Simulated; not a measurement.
## Single-point calculation of Ga2O3 (part 2 of 2)

Continued. System: Ga2O3 (C2/m, 40 atoms in the cell). Method: DFT PBE, scalar-relativistic, plane waves, PAW, no spin polarisation; cutoff 420 eV, 2×2×2 k-mesh, Gaussian smearing of 0.01 eV. The structure derives from a Materials Project entry. It belongs to a series of runs on one base structure; here: the perfect crystal in a cell of 40 atoms.

### Output, continued
```
  k-point 1: bands = ["-10.8490", "-10.6457", "-10.3245", "-10.3015", "-10.1630", "-10.0135", "-9.9897", "-9.9214", "-9.9173", "-9.8993", "-9.8743", "-9.7369", "-9.6972", "-9.6814", "-9.6767", "-9.6135", "-9.5767", "-9.5199", "-9.5014", "-9.4488", "-9.4321", "-9.4214", "-9.4104", "-9.3858", "-5.4295", "-5.3933", "-5.3812", "-5.3695", "-5.3605", "-5.3331", "-5.3314", "-5.3306", "-5.3122", "-5.3053", "-5.3031", "-5.2831", "-5.2795", "-5.2732", "-5.2687", "-5.2652",
      "-5.2618", "-5.2577", "-5.2568", "-5.2564", "-5.2385", "-5.2273", "-5.2141", "-5.2112", "-5.2091", "-5.1957", "-5.1888", "-5.1880", "-5.1865", "-5.1812", "-5.1713", "-5.1695", "-5.1530", "-5.1476", "-5.1460", "-5.1436", "-5.1378", "-5.1331", "-5.1235", "-5.1214", "-5.1185", "-5.0992", "-5.0788", "-5.0616", "-5.0562", "-5.0558", "-5.0540", "-5.0508", "-5.0376", "-5.0339", "-5.0152", "-5.0152", "-5.0072", "-5.0059", "-5.0051", "-5.0008",
      "-4.9989", "-4.9913", "-4.9893", "-4.9709", "-4.9690", "-4.9610", "-4.9577", "-4.9471", "-4.8977", "-4.8864", "-4.8671", "-4.8194", "-4.7625", "-4.7199", "-4.6908", "-4.6701", "-4.5843", "-4.5424", "-4.4181", "-4.4092", "-4.3297", "-4.2803", "-4.2675", "-4.2571", "0.9829", "1.1832", "1.3496", "1.4254", "1.5697", "1.5807", "1.6571", "1.7883", "1.9562", "1.9610", "2.1221", "2.6962", "2.7662", "2.7848", "2.9058", "3.3728",
      "3.3973", "3.6289", "3.6400", "3.7571", "3.8680", "3.8715", "3.9341", "3.9986", "4.1856", "4.2134", "4.2669", "4.2915", "4.3148", "4.4653", "4.6349", "4.6740", "4.8254", "4.8999", "4.9561", "5.0987", "5.4579", "5.4852", "5.4860", "5.5118", "5.5144", "5.5367", "5.6158", "5.6810", "5.6943", "5.7790", "5.8320", "5.9852", "6.0604", "6.1729", "6.2266", "6.2594", "6.3098", "6.5490", "6.5626", "6.5893",
      "6.6061", "6.6126", "6.6637", "6.6945", "6.7872", "6.7998", "6.8225", "6.8631", "6.9722", "7.0914", "7.1219", "7.1457", "7.2343", "7.2748", "7.3944", "7.4688", "11.0446", "12.1691", "12.7169", "13.1104", "13.2039", "13.2941", "13.6554", "13.6947", "13.7688", "13.9906", "14.1113", "14.4341", "14.4481", "14.7252", "14.8614", "14.8952", "15.0387", "15.6342", "15.9289", "16.0480", "16.1366", "16.2984", "16.3037", "16.4943",
      "16.6928", "16.7556", "17.2275", "17.2521", "17.3574", "17.4165", "17.4987", "17.6996", "18.1823", "18.1828", "18.2006", "18.3743", "18.4587", "18.6197", "18.6329", "18.6491"]
  k-point 2: bands = ["-10.8270", "-10.5452", "-10.4188", "-10.3556", "-10.2265", "-10.0243", "-10.0081", "-9.9096", "-9.9089", "-9.8658", "-9.8115", "-9.7764", "-9.7429", "-9.6617", "-9.6418", "-9.6103", "-9.5372", "-9.5009", "-9.4938", "-9.4867", "-9.4560", "-9.4203", "-9.3947", "-9.3767", "-5.4031", "-5.4031", "-5.3948", "-5.3806", "-5.3755", "-5.3478", "-5.3395", "-5.3187", "-5.3071", "-5.3001", "-5.2956", "-5.2934", "-5.2933", "-5.2819", "-5.2817", "-5.2790",
      "-5.2630", "-5.2618", "-5.2578", "-5.2563", "-5.2480", "-5.2202", "-5.2103", "-5.2019", "-5.2010", "-5.1969", "-5.1963", "-5.1958", "-5.1893", "-5.1774", "-5.1687", "-5.1641", "-5.1587", "-5.1483", "-5.1424", "-5.1314", "-5.1279", "-5.1268", "-5.1180", "-5.1140", "-5.1133", "-5.1062", "-5.1058", "-5.0873", "-5.0800", "-5.0606", "-5.0566", "-5.0423", "-5.0358", "-5.0349", "-5.0288", "-5.0255", "-5.0173", "-5.0059", "-5.0017", "-4.9999",
      "-4.9950", "-4.9945", "-4.9926", "-4.9669", "-4.9644", "-4.9598", "-4.9557", "-4.9229", "-4.9095", "-4.8507", "-4.8368", "-4.7360", "-4.7186", "-4.6248", "-4.6041", "-4.5970", "-4.5828", "-4.5739", "-4.4495", "-4.4334", "-4.4331", "-4.3860", "-4.3303", "-4.2347", "1.1132", "1.1490", "1.2651", "1.5219", "1.5362", "1.5824", "1.6480", "1.7068", "1.8656", "2.0484", "2.1335", "2.6425", "2.7759", "2.7981", "3.0941", "3.1809",
      "3.2123", "3.3383", "3.4874", "3.6485", "3.7682", "3.9781", "4.0261", "4.1368", "4.2817", "4.2825", "4.3170", "4.4411", "4.5399", "4.7350", "4.7505", "4.8485", "4.9400", "4.9519", "4.9725", "5.1274", "5.1966", "5.2498", "5.2554", "5.3071", "5.3778", "5.4185", "5.4534", "5.7268", "5.7614", "5.8576", "6.0313", "6.0882", "6.1677", "6.2717", "6.2833", "6.3111", "6.3960", "6.4361", "6.4801", "6.5314",
      "6.5463", "6.6003", "6.7150", "6.7158", "6.7672", "6.8191", "6.8571", "6.8730", "6.9939", "7.0379", "7.0580", "7.0915", "7.0959", "7.3940", "7.4410", "7.4804", "11.3714", "12.2386", "12.7468", "12.7648", "12.8441", "13.5308", "13.6090", "13.7640", "13.9648", "14.0390", "14.1403", "14.3665", "14.3676", "14.8496", "14.9320", "15.0011", "15.2810", "15.5319", "15.5537", "15.5677", "16.0803", "16.1119", "16.2706", "16.4945",
      "16.5454", "16.8774", "16.9950", "17.0853", "17.2838", "17.4089", "17.4316", "17.4787", "17.8986", "17.9368", "18.1985", "18.2147", "18.3819", "18.6531", "18.8800", "18.8847"]
  k-point 3: bands = ["-10.7923", "-10.6482", "-10.3975", "-10.3484", "-10.1200", "-10.0255", "-9.9793", "-9.9732", "-9.9091", "-9.8598", "-9.8114", "-9.7565", "-9.7380", "-9.7032", "-9.6984", "-9.6320", "-9.5512", "-9.4882", "-9.4660", "-9.4626", "-9.4586", "-9.4178", "-9.4105", "-9.3527", "-5.4089", "-5.3931", "-5.3801", "-5.3777", "-5.3756", "-5.3594", "-5.3342", "-5.3268", "-5.3170", "-5.3042", "-5.2985", "-5.2902", "-5.2897", "-5.2885", "-5.2804", "-5.2728",
      "-5.2713", "-5.2666", "-5.2651", "-5.2579", "-5.2537", "-5.2178", "-5.2154", "-5.2124", "-5.2002", "-5.1989", "-5.1915", "-5.1858", "-5.1809", "-5.1685", "-5.1671", "-5.1636", "-5.1538", "-5.1462", "-5.1420", "-5.1393", "-5.1362", "-5.1335", "-5.1299", "-5.1106", "-5.1074", "-5.1049", "-5.0916", "-5.0877", "-5.0660", "-5.0557", "-5.0464", "-5.0451", "-5.0439", "-5.0387", "-5.0370", "-5.0194", "-5.0188", "-5.0051", "-5.0022", "-4.9961",
      "-4.9928", "-4.9848", "-4.9829", "-4.9805", "-4.9680", "-4.9607", "-4.9553", "-4.9255", "-4.8665", "-4.8654", "-4.7941", "-4.7594", "-4.7041", "-4.6907", "-4.6692", "-4.6300", "-4.5738", "-4.5246", "-4.4867", "-4.4282", "-4.4011", "-4.3608", "-4.3159", "-4.2327", "0.9440", "1.1931", "1.3008", "1.3826", "1.6834", "1.7096", "1.8445", "1.8613", "1.8753", "1.9347", "2.2099", "2.2536", "2.6543", "2.8048", "3.0718", "3.0819",
      "3.2189", "3.2837", "3.4823", "3.7621", "3.9027", "3.9984", "4.1410", "4.1774", "4.2668", "4.3039", "4.3804", "4.3969", "4.5335", "4.6498", "4.7161", "4.7296", "4.8695", "4.9589", "4.9706", "5.0730", "5.2133", "5.3225", "5.4322", "5.4542", "5.4650", "5.5663", "5.5923", "5.6169", "5.6554", "5.7582", "5.8555", "6.0435", "6.0707", "6.0879", "6.2872", "6.3337", "6.4086", "6.4148", "6.4965", "6.5020",
      "6.5977", "6.6462", "6.6817", "6.7510", "6.7812", "6.8835", "6.8919", "6.9674", "6.9917", "7.0115", "7.0117", "7.0470", "7.1169", "7.4360", "7.4435", "7.4978", "11.2913", "12.3180", "12.8035", "12.8678", "12.9951", "13.3315", "13.5009", "13.6953", "13.8297", "13.9826", "14.0595", "14.2907", "14.7370", "14.8049", "14.8221", "14.9443", "15.0529", "15.5161", "15.7952", "15.8346", "16.2142", "16.2597", "16.2635", "16.5105",
      "16.6667", "16.8461", "16.8719", "16.9404", "17.2500", "17.2636", "17.3482", "17.4326", "17.9384", "18.0182", "18.0848", "18.3583", "18.4080", "18.7000", "18.8251", "18.8842"]
```

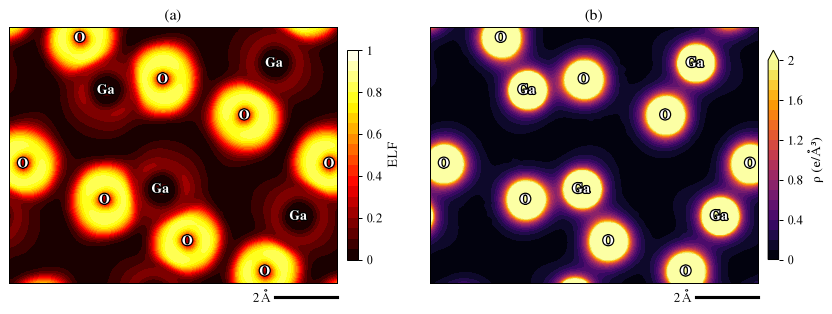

Figure 1. (a) electron localisation function; (b) valence charge density (pseudo) on the (111) plane of the calculation cell. The section cuts through Ga and O sites. Ga–O (1.86 Å): the density is about 0.8 e/Å³ at the midpoint; the ELF is about 0.40 at the midpoint. Ga–O (1.97 Å): the density is about 0.62 e/Å³ at the midpoint; the ELF is about 0.35 at the midpoint. Ga–O (2.11 Å): ρ is about 0.47 e/Å³ halfway; the ELF is about 0.25 at the midpoint. Away from the nuclei the density in this plane falls to 0.02 e/Å³ at its lowest. The plotted fields are those of the smooth pseudo-waves, so they aren't physical inside the PAW spheres.

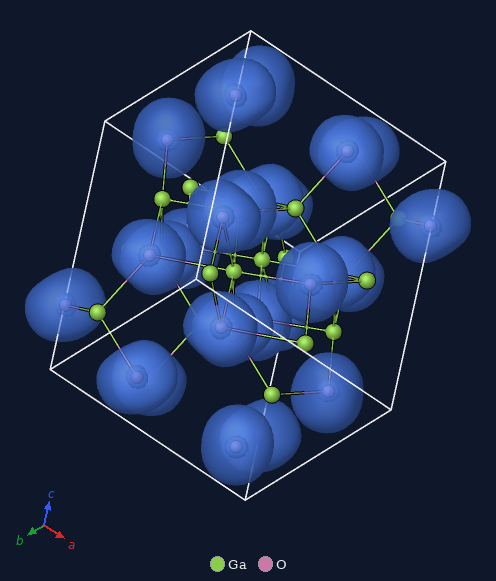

Figure 2. Isosurface of the ELF at 0.6 (blue), seen at an oblique angle. Only the valence region is drawn (cores and ρ < 0.01 e/Å³ removed). Sticks mark near contacts. The outline is the calculation cell. Values along some short contacts: Ga–O (1.86 Å): the ELF is about 0.40 at the midpoint. Ga–O (1.97 Å): the ELF is about 0.35 at the midpoint.

### Results in brief

```csv
quantity,value
outcome,converged
space group (tolerance 0.01 Å),C2/m (12)
electrons treated,352
free energy,−74160.4897 eV
Fermi energy,8.997 eV
gap on the k-point mesh,2.96 eV
pressure,0.03 GPa
largest force (length of the vector),0.002 eV/Å
wall time,48 s (CPU time 1.8 min)
peak memory,1.9 GiB
```

Hardware: 4 threads of AMD EPYC (Zen 3). The host was shared with other jobs. The program was a development build.
